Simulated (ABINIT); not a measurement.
**Run report: SrO, dielectric calculation (part 2 of 2)**

The same run, continued: SrO (Fm-3m, 2 atoms in the cell); Kohn-Sham DFT of a periodic cell, PBE, PseudoDojo NC SR PBE v0.4.1 standard, no spin polarisation (ABINIT 10.8.3); cutoff 952.4 eV, 4×4×4 k-mesh, fixed occupations. The structure derives from an entry of the Crystallography Open Database.

Geometry of the input (Å; fractional positions):
```
0.0000  2.5663  2.5663
2.5663  0.0000  2.5663
2.5663  2.5663  0.0000
Sr 0.5000  0.5000  0.5000
O  0.0000  0.0000  0.0000
```

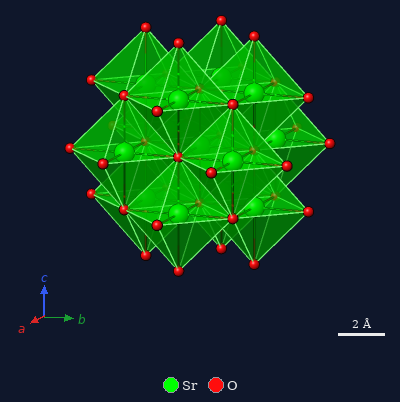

Figure 1. The structure (polyhedral view of the cell 4 times as large as that of the calculation, set on its symmetry axes, seen slightly off an axis; polyhedra are completed across the faces of the cell). An atom can appear more than once, as a periodic image.

### Output, continued
```
 getcut: wavevector=  0.0000  0.0000  0.0000  ngfft=  40  40  40
         ecut(hartree)=     35.000   => boxcut(ratio)=   2.18998
--------------------------------------------------------------------------------

 ==>  initialize data related to q vector <==

 The list of irreducible perturbations for this q vector is:
    1)    idir= 1    ipert=   3
    2)    idir= 2    ipert=   3
    3)    idir= 3    ipert=   3

================================================================================

--------------------------------------------------------------------------------
 Perturbation wavevector (in red.coord.)   0.000000  0.000000  0.000000
 Perturbation : derivative vs k along direction   1
 The set of symmetries contains only one element for this perturbation.
 symkpt : not enough symmetry to change the number of k points.

--------------------------------------------------------------------------------

--------------------------------------------------------------------------------

 Initialisation of the first-order wave-functions :
  ireadwf=   0

--- !BeginCycle
iteration_state: {dtset: 2, }
solver: {iscf: -3, nstep: 80, nline: 4, wfoptalg: 0, }
tolerances: {tolwfr: 1.00E-18, }
...

     iter   2DEtotal(Ha)        deltaE(Ha) residm    vres2
-ETOT  1  -20.395393198481     -2.040E+01 3.530E-01 0.000E+00
 ETOT  2  -20.450731590628     -5.534E-02 8.183E-03 0.000E+00
 ETOT  3  -20.451722033609     -9.904E-04 1.395E-04 0.000E+00
 ETOT  4  -20.451749751304     -2.772E-05 9.196E-06 0.000E+00
 ETOT  5  -20.451750704658     -9.534E-07 1.881E-07 0.000E+00
 ETOT  6  -20.451750740505     -3.585E-08 1.718E-08 0.000E+00
 ETOT  7  -20.451750741941     -1.436E-09 3.667E-10 0.000E+00
 ETOT  8  -20.451750742001     -5.960E-11 3.542E-11 0.000E+00
 ETOT  9  -20.451750742003     -2.547E-12 7.504E-13 0.000E+00
 ETOT 10  -20.451750742003     -1.066E-13 7.444E-14 0.000E+00
 ETOT 11  -20.451750742003     -7.105E-15 1.565E-15 0.000E+00
 ETOT 12  -20.451750742003      0.000E+00 1.583E-16 0.000E+00
 ETOT 13  -20.451750742003     -7.105E-15 3.311E-18 0.000E+00
 ETOT 14  -20.451750742003     -3.553E-15 9.966E-19 0.000E+00

 At SCF step   14   max residual=  9.97E-19 < tolwfr=  1.00E-18 =>converged.
================================================================================

 ----iterations are completed or convergence reached----

 Mean square residual over all n,k,spin=   47.805E-20; max=  99.664E-20
 dfpt_looppert : ek2=    4.0286394060E+01
          f-sum rule ratio=    9.9919899704E-01
 Expectation of eigenvalue derivatives (hartree) for nkpt= 128  k points:
  (in case of degenerate eigenvalues, averaged derivative)
 kpt#   1, nband=  8, wtk=  0.00781, kpt= -0.1250 -0.2500  0.0000 (reduced coord)
  -0.00355   -0.03632    0.02406    0.03397    0.03587    0.03827   -0.11804   -0.08072
 prteigrs : prtvol=0 or 1, do not print more k-points.

 2DEtotal=   -0.2045175074E+02 Ha. Also 2DEtotal=   -0.556520488847E+03 eV
    (  non-var. 2DEtotal :   -2.0451750740E+01 Ha)

--------------------------------------------------------------------------------
 Perturbation wavevector (in red.coord.)   0.000000  0.000000  0.000000
 Perturbation : derivative vs k along direction   2
 The set of symmetries contains only one element for this perturbation.
 symkpt : not enough symmetry to change the number of k points.

--------------------------------------------------------------------------------

--------------------------------------------------------------------------------

 Initialisation of the first-order wave-functions :
  ireadwf=   0

--- !BeginCycle
iteration_state: {dtset: 2, }
solver: {iscf: -3, nstep: 80, nline: 4, wfoptalg: 0, }
tolerances: {tolwfr: 1.00E-18, }
...

     iter   2DEtotal(Ha)        deltaE(Ha) residm    vres2
-ETOT  1  -20.395393198194     -2.040E+01 3.530E-01 0.000E+00
 ETOT  2  -20.450731590305     -5.534E-02 8.183E-03 0.000E+00
 ETOT  3  -20.451722033286     -9.904E-04 1.395E-04 0.000E+00
 ETOT  4  -20.451749750980     -2.772E-05 9.196E-06 0.000E+00
 ETOT  5  -20.451750704335     -9.534E-07 1.881E-07 0.000E+00
 ETOT  6  -20.451750740182     -3.585E-08 1.718E-08 0.000E+00
 ETOT  7  -20.451750741617     -1.436E-09 3.667E-10 0.000E+00
 ETOT  8  -20.451750741677     -5.961E-11 3.542E-11 0.000E+00
 ETOT  9  -20.451750741680     -2.526E-12 7.504E-13 0.000E+00
 ETOT 10  -20.451750741680     -1.030E-13 7.444E-14 0.000E+00
 ETOT 11  -20.451750741680     -1.776E-14 1.565E-15 0.000E+00
 ETOT 12  -20.451750741680      3.553E-15 1.583E-16 0.000E+00
 ETOT 13  -20.451750741680      7.105E-15 3.311E-18 0.000E+00
 ETOT 14  -20.451750741680     -1.066E-14 9.966E-19 0.000E+00

 At SCF step   14   max residual=  9.97E-19 < tolwfr=  1.00E-18 =>converged.
================================================================================

 ----iterations are completed or convergence reached----

 Mean square residual over all n,k,spin=   47.853E-20; max=  99.664E-20
 dfpt_looppert : ek2=    4.0286394060E+01
          f-sum rule ratio=    9.9919899702E-01
 Expectation of eigenvalue derivatives (hartree) for nkpt= 128  k points:
  (in case of degenerate eigenvalues, averaged derivative)
 kpt#   1, nband=  8, wtk=  0.00781, kpt= -0.1250 -0.2500  0.0000 (reduced coord)
  -0.01460    0.12820    0.01313    0.00829   -0.07722    0.13041    0.14215    0.09953
 prteigrs : prtvol=0 or 1, do not print more k-points.

 2DEtotal=   -0.2045175074E+02 Ha. Also 2DEtotal=   -0.556520488838E+03 eV
    (  non-var. 2DEtotal :   -2.0451750740E+01 Ha)

--------------------------------------------------------------------------------
 Perturbation wavevector (in red.coord.)   0.000000  0.000000  0.000000
 Perturbation : derivative vs k along direction   3
 The set of symmetries contains only one element for this perturbation.
 symkpt : not enough symmetry to change the number of k points.

--------------------------------------------------------------------------------

--------------------------------------------------------------------------------

 Initialisation of the first-order wave-functions :
  ireadwf=   0

--- !BeginCycle
iteration_state: {dtset: 2, }
solver: {iscf: -3, nstep: 80, nline: 4, wfoptalg: 0, }
tolerances: {tolwfr: 1.00E-18, }
...

     iter   2DEtotal(Ha)        deltaE(Ha) residm    vres2
-ETOT  1  -20.395393197871     -2.040E+01 3.530E-01 0.000E+00
 ETOT  2  -20.450731589981     -5.534E-02 8.183E-03 0.000E+00
 ETOT  3  -20.451722032962     -9.904E-04 1.395E-04 0.000E+00
 ETOT  4  -20.451749750657     -2.772E-05 9.196E-06 0.000E+00
 ETOT  5  -20.451750704011     -9.534E-07 1.881E-07 0.000E+00
 ETOT  6  -20.451750739858     -3.585E-08 1.718E-08 0.000E+00
 ETOT  7  -20.451750741294     -1.436E-09 3.667E-10 0.000E+00
 ETOT  8  -20.451750741353     -5.963E-11 3.542E-11 0.000E+00
 ETOT  9  -20.451750741356     -2.537E-12 7.504E-13 0.000E+00
 ETOT 10  -20.451750741356     -9.237E-14 7.444E-14 0.000E+00
 ETOT 11  -20.451750741356     -2.132E-14 1.565E-15 0.000E+00
 ETOT 12  -20.451750741356     -3.553E-15 1.583E-16 0.000E+00
 ETOT 13  -20.451750741356      3.553E-15 3.311E-18 0.000E+00
 ETOT 14  -20.451750741356     -3.553E-15 9.966E-19 0.000E+00

 At SCF step   14   max residual=  9.97E-19 < tolwfr=  1.00E-18 =>converged.
================================================================================

 ----iterations are completed or convergence reached----

 Mean square residual over all n,k,spin=   47.842E-20; max=  99.664E-20
 dfpt_looppert : ek2=    4.0286394060E+01
          f-sum rule ratio=    9.9919899700E-01
 Expectation of eigenvalue derivatives (hartree) for nkpt= 128  k points:
  (in case of degenerate eigenvalues, averaged derivative)
 kpt#   1, nband=  8, wtk=  0.00781, kpt= -0.1250 -0.2500  0.0000 (reduced coord)
   0.00908   -0.04594   -0.01859   -0.02113    0.02067   -0.08434   -0.01205   -0.00940
 prteigrs : prtvol=0 or 1, do not print more k-points.

 2DEtotal=   -0.2045175074E+02 Ha. Also 2DEtotal=   -0.556520488830E+03 eV
    (  non-var. 2DEtotal :   -2.0451750739E+01 Ha)
================================================================================

 ---- first-order wavefunction calculations are completed ----

 Total localisation tensor (bohr^2) in cartesian coordinates
  WARNING : still subject to testing - especially symmetries.
      direction              matrix element
   alpha     beta       real part   imaginary part
     1        1       1.0832756632   -0.0000000000
     1        2       0.5416378316   -0.0000000000
     1        3       0.5416378316   -0.0000000000
     2        1       0.5416378316   -0.0000000000
     2        2       1.0832756632   -0.0000000000
     2        3       0.5416378316   -0.0000000000
     3        1       0.5416378316   -0.0000000000
     3        2       0.5416378316   -0.0000000000
     3        3       1.0832756632   -0.0000000000

 respfn : d/dk was computed, but no 2DTE, so no DDB output.

================================================================================
== DATASET  3 ==================================================================

--- !DatasetInfo
iteration_state: {dtset: 3, }
dimensions: {natom: 2, nkpt: 128, mband: 8, nsppol: 1, nspinor: 1, nspden: 1, mpw: 2264, }
cutoff_energies: {ecut:  35.0, pawecutdg:  -1.0, }
electrons: {nelect:   1.60000000E+01, charge:   0.00000000E+00, occopt:   1.00000000E+00, tsmear:   1.00000000E-02, }
meta: {optdriver: 1, rfelfd: 3, }
...

 mkfilename : getwfk/=0, take file _WFK from output of DATASET   1.

 mkfilename : getddk/=0, take file _1WF from output of DATASET   2.

 Exchange-correlation functional for the present dataset will be:
  GGA: Perdew-Burke-Ernzerhof functional - ixc=11
  J.P.Perdew, K.Burke, M.Ernzerhof, PRL 77, 3865 (1996)

 Real(R)+Recip(G) space primitive vectors, cartesian coordinates (Bohr,Bohr^-1):
 R(1)=  0.0000000  4.8496042  4.8496042  G(1)= -0.1031012  0.1031012  0.1031012
 R(2)=  4.8496042  0.0000000  4.8496042  G(2)=  0.1031012 -0.1031012  0.1031012
 R(3)=  4.8496042  4.8496042  0.0000000  G(3)=  0.1031012  0.1031012 -0.1031012
 Unit cell volume ucvol=  2.2811239E+02 bohr^3
 Angles (23,13,12)=  6.00000000E+01  6.00000000E+01  6.00000000E+01 degrees
 setup1 : take into account q-point for computing boxcut.

 getcut: wavevector=  0.0000  0.0000  0.0000  ngfft=  40  40  40
         ecut(hartree)=     35.000   => boxcut(ratio)=   2.18998
--------------------------------------------------------------------------------

 ==>  initialize data related to q vector <==

 The list of irreducible perturbations for this q vector is:
    1)    idir= 1    ipert=   4

================================================================================

 The perturbation idir=   2  ipert=   4 is
 symmetric of a previously calculated perturbation.
 So, its SCF calculation is not needed.

 The perturbation idir=   3  ipert=   4 is
 symmetric of a previously calculated perturbation.
 So, its SCF calculation is not needed.

--------------------------------------------------------------------------------
 Perturbation wavevector (in red.coord.)   0.000000  0.000000  0.000000
 Perturbation : homogeneous electric field along direction   1
 The set of symmetries contains only one element for this perturbation.
 symkpt : not enough symmetry to change the number of k points.

--------------------------------------------------------------------------------

--------------------------------------------------------------------------------

 Initialisation of the first-order wave-functions :
  ireadwf=   0

--- !BeginCycle
iteration_state: {dtset: 3, }
solver: {iscf: 7, nstep: 80, nline: 4, wfoptalg: 0, }
tolerances: {tolvrs: 1.00E-09, }
...

     iter   2DEtotal(Ha)        deltaE(Ha) residm    vres2
-ETOT  1  -60.056531288734     -6.006E+01 1.595E+00 9.946E+03
 ETOT  2  -62.613047958884     -2.557E+00 6.275E-02 9.408E+02
 ETOT  3  -62.925179548306     -3.121E-01 1.597E-03 4.634E+01
 ETOT  4  -62.936596386616     -1.142E-02 1.153E-04 4.517E-01
 ETOT  5  -62.936675179578     -7.879E-05 6.552E-06 1.993E-02
 ETOT  6  -62.936680573311     -5.394E-06 4.994E-07 5.885E-04
 ETOT  7  -62.936680812308     -2.390E-07 1.391E-08 8.526E-06
 ETOT  8  -62.936680815694     -3.386E-09 1.058E-09 1.845E-07
 ETOT  9  -62.936680815816     -1.220E-10 1.929E-11 7.541E-10

 At SCF step    9       vres2   =  7.54E-10 < tolvrs=  1.00E-09 =>converged.
-open ddk wf file :runo_DS2_1WF7
-open ddk wf file :runo_DS2_1WF8
-open ddk wf file :runo_DS2_1WF9
================================================================================

 ----iterations are completed or convergence reached----

 Mean square residual over all n,k,spin=   22.955E-14; max=  19.293E-12

 2DEtotal=   -0.6293668082E+02 Ha. Also 2DEtotal=   -0.171259433072E+04 eV
    (  non-var. 2DEtotal :   -6.2936676301E+01 Ha)
================================================================================

 ---- first-order wavefunction calculations are completed ----

 ==> Compute Derivative Database <==
 The violation of the charge neutrality conditions
 by the effective charges is as follows :
    atom        electric field
 displacement     direction
       1               1        0.012785        0.000000
       1               2        0.000000        0.000000
       1               3        0.000000        0.000000
       2               1        0.000000        0.000000
       2               2        0.012785        0.000000
       2               3       -0.000000        0.000000
       3               1       -0.000000        0.000000
       3               2       -0.000000        0.000000
       3               3        0.012785        0.000000

 Effective charge tensors after
 imposition of the charge neutrality (if requested by user),
 and eventual restriction to some part :
   atom    displacement
         1         1    2.450356E+00   -9.636493E-16   -3.525509E-15
         1         2    2.589064E-15    2.450356E+00    3.529836E-15
         1         3   -2.589064E-15    9.636493E-16    2.450356E+00
         2         1   -2.450356E+00    9.636493E-16    3.525509E-15
         2         2   -2.589064E-15   -2.450356E+00   -3.529836E-15
         2         3    2.589064E-15   -9.636493E-16   -2.450356E+00
 Now, the imaginary part of the dynamical matrix is zeroed

  Dielectric tensor, in cartesian coordinates,
     j1       j2             matrix element
  dir pert dir pert     real part    imaginary part

   1    4   1    4         3.7539520939        -0.0000000000

   2    4   2    4         3.7539520939        -0.0000000000

   3    4   3    4         3.7539520939        -0.0000000000

  Effective charges, in cartesian coordinates,
  (from electric field response)
   if specified in the inputs, charge neutrality has been imposed
     j1       j2             matrix element
  dir pert dir pert     real part    imaginary part

   1    1   1    4         2.4503558068         0.0000000000
   1    2   1    4        -2.4503558068         0.0000000000

   2    1   2    4         2.4503558068         0.0000000000
   2    2   2    4        -2.4503558068         0.0000000000

   3    1   3    4         2.4503558068         0.0000000000
   3    2   3    4        -2.4503558068         0.0000000000

== END DATASET(S) ==============================================================
================================================================================

 -outvars: echo values of variables after computation  --------
            acell      1.0000000000E+00  1.0000000000E+00  1.0000000000E+00 Bohr
           etotal1    -5.0890765373E+01
           etotal2    -2.0451750741E+01
           etotal3    -6.2936680816E+01
            fcart1    -0.0000000000E+00 -0.0000000000E+00 -0.0000000000E+00
                      -0.0000000000E+00 -0.0000000000E+00 -0.0000000000E+00
            fcart3     0.0000000000E+00  0.0000000000E+00  0.0000000000E+00
                       0.0000000000E+00  0.0000000000E+00  0.0000000000E+00
            rprim      0.0000000000E+00  4.8496041536E+00  4.8496041536E+00
                       4.8496041536E+00  0.0000000000E+00  4.8496041536E+00
                       4.8496041536E+00  4.8496041536E+00  0.0000000000E+00
           strten1    -7.9187941979E-05 -7.9187941979E-05 -7.9187941979E-05
                       0.0000000000E+00  0.0000000000E+00  0.0000000000E+00
           strten3     0.0000000000E+00  0.0000000000E+00  0.0000000000E+00
                       0.0000000000E+00  0.0000000000E+00  0.0000000000E+00
           xangst      2.5662999982E+00  2.5662999982E+00  2.5662999982E+00
                       0.0000000000E+00  0.0000000000E+00  0.0000000000E+00
             xred      5.0000000000E-01  5.0000000000E-01  5.0000000000E-01
                       0.0000000000E+00  0.0000000000E+00  0.0000000000E+00
 Calculation completed.
```

### File anaddb.abo
```
.Version 10.8.3 of ANADDB
================================================================================

 -outvars_anaddb: echo values of input variables ----------------------

 Flags :
     dieflag         2
 Miscellaneous information :
         asr         2

================================================================================

 read the DDB information and perform some checks

  ==== Info on the Cryst% object ====
 Real(R)+Recip(G) space primitive vectors, cartesian coordinates (Bohr,Bohr^-1):
 R(1)=  0.0000000  4.8496042  4.8496042  G(1)= -0.1031012  0.1031012  0.1031012
 R(2)=  4.8496042  0.0000000  4.8496042  G(2)=  0.1031012 -0.1031012  0.1031012
 R(3)=  4.8496042  4.8496042  0.0000000  G(3)=  0.1031012  0.1031012 -0.1031012
 Unit cell volume ucvol=  2.2811239E+02 bohr^3
 Angles (23,13,12)=  6.00000000E+01  6.00000000E+01  6.00000000E+01 degrees
 Time-reversal symmetry is present
 Reduced atomic positions [iatom, xred, symbol]:
    1)    0.5000000  0.5000000  0.5000000  Sr
    2)    0.0000000  0.0000000  0.0000000   O

 DDB file with 3 blocks has been read.

================================================================================

 Dielectric Tensor and Effective Charges

 anaddb : Zero the imaginary part of the Dynamical Matrix at Gamma,
   and impose the ASR on the effective charges

 The violation of the charge neutrality conditions
 by the effective charges is as follows :
    atom        electric field
 displacement     direction
       1               1        0.012785        0.000000
       1               2        0.000000        0.000000
       1               3        0.000000        0.000000
       2               1        0.000000        0.000000
       2               2        0.012785        0.000000
       2               3       -0.000000        0.000000
       3               1       -0.000000        0.000000
       3               2       -0.000000        0.000000
       3               3        0.012785        0.000000

 Effective charge tensors after
 imposition of the charge neutrality (if requested by user),
 and eventual restriction to some part :
   atom    displacement
         1         1    2.450356E+00   -1.759829E-16   -1.760424E-16
         1         2   -1.759829E-16    2.450356E+00    1.759234E-16
         1         3    1.759829E-16    1.759829E-16    2.450356E+00
         2         1   -2.450356E+00    1.759829E-16    1.760424E-16
         2         2    1.759829E-16   -2.450356E+00   -1.759234E-16
         2         3   -1.759829E-16   -1.759829E-16   -2.450356E+00
 Now, the imaginary part of the dynamical matrix is zeroed

================================================================================

 anaddb : the run completed successfully.
```

### Results in brief

- outcome: converged
- space group (tolerance 0.01 Å): Fm-3m (225)
- electrons treated: 16
- free energy: −1384.8083 eV
- Fermi energy: 5.630 eV
- pressure: 2.33 GPa
- largest force (length of the vector): under 0.001 eV/Å
- ε∞ (xx, yy, zz): 3.75, 3.75, 3.75
- Born charges (mean of the diagonal): Sr1 (2.45 e); O2 (−2.45 e)
- hardware: 4 threads of Arm Neoverse V2, 24 GiB of memory available, shared host

### Notes

Points of doubt noted for this run: cutoff too low for stress. The k-point mesh may be coarse for a cell of this size, so the results may not be converged.
